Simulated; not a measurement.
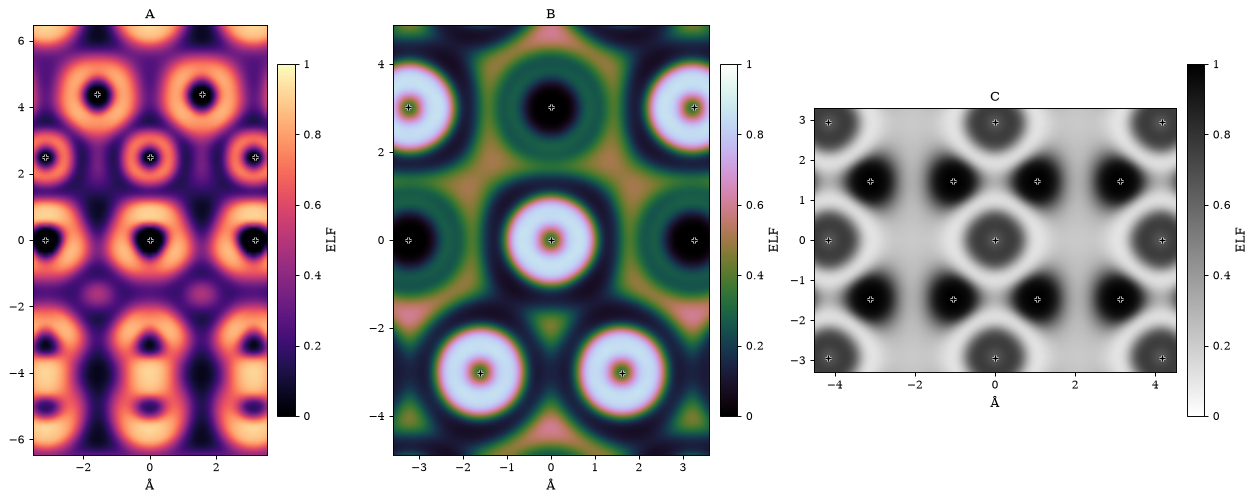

The electron localisation function of 3 systems, each on a plane through atoms (crosses mark nuclei in the plane).

The calculation used DFT PBEsol, scalar-relativistic, plane waves, PAW.

System 1: Y2In, the (110) plane of the conventional cell. Space group P6₃/mmc; changed on purpose from its base cell (volume × 0.94, shape and atoms relaxed); computed pressure about 4 GPa in this cell.

```cif
data_structure
_symmetry_space_group_name_H-M 'P 1'
_symmetry_Int_Tables_number 1
_cell_length_a 5.2304
_cell_length_b 5.2304
_cell_length_c 6.4875
_cell_angle_alpha 90.000
_cell_angle_beta 90.000
_cell_angle_gamma 120.000
_cell_volume 153.70
loop_
_atom_site_label
_atom_site_type_symbol
_atom_site_fract_x
_atom_site_fract_y
_atom_site_fract_z
_atom_site_occupancy
Y1 Y 0.33333 0.66667 0.75000 1
Y2 Y 0.66667 0.33333 0.25000 1
Y3 Y 0.00000 0.00000 0.00000 1
Y4 Y 0.00000 0.00000 0.50000 1
In1 In 0.33333 0.66667 0.25000 1
In2 In 0.66667 0.33333 0.75000 1
```

System 2: P2W, the (011) plane of the conventional cell. Space group Cmc2₁; computed pressure about −2 GPa in this cell.

System 3: VH2, the (110) plane of the conventional cell. Space group Fm-3m; computed without spin polarisation.

```
V H
1.0
     4.16418    0.00000    0.00000
     0.00000    4.16418    0.00000
     0.00000    0.00000    4.16418
V H
4 8
Direct
  0.00000 0.00000 0.00000
  0.50000 0.50000 0.00000
  0.50000 0.00000 0.50000
  0.00000 0.50000 0.50000
  0.25000 0.25000 0.25000
  0.75000 0.75000 0.25000
  0.75000 0.25000 0.75000
  0.25000 0.75000 0.75000
  0.75000 0.25000 0.25000
  0.25000 0.75000 0.25000
  0.25000 0.25000 0.75000
  0.75000 0.75000 0.75000
```

**Which map belongs to which system?**

Panel A is system 2, P2W: the plane holds P and W. P–W (2.48 Å): the ELF peaks at about 0.85 in the valence shell of P, 0.8 Å from its nucleus, and is about 0.50 at the midpoint. Panel B is system 1, Y2In: the plane holds Y and In. Y–In (3.02 Å): the ELF is about 0.25 at the midpoint and 0.15 at its lowest between the atoms; no shared electron pair shows on this line. Panel C is system 3, VH2: the plane holds V and H. V–H (1.80 Å): the ELF climbs to about 1 towards the hydrogen.

Wall time of the runs: PBEsol cell relaxation (3 atoms), 5.1 s on one thread of Intel Xeon 6975P-C (Granite Rapids); PBEsol single point (6 atoms), 35 s on 2 threads of Intel Xeon Platinum 8488C (Sapphire Rapids); PBEsol fixed-volume relaxation (6 atoms), 94 s on one thread of Arm Neoverse V1. Launch command of the longest: `dft run input.yaml --threads 1 --pin off --max-ram 2560MiB --backend cpu --events-out ev --progress --plain --runs-dir out`. This isn't a like-for-like benchmark. The hosts were shared, and the program was a development build.
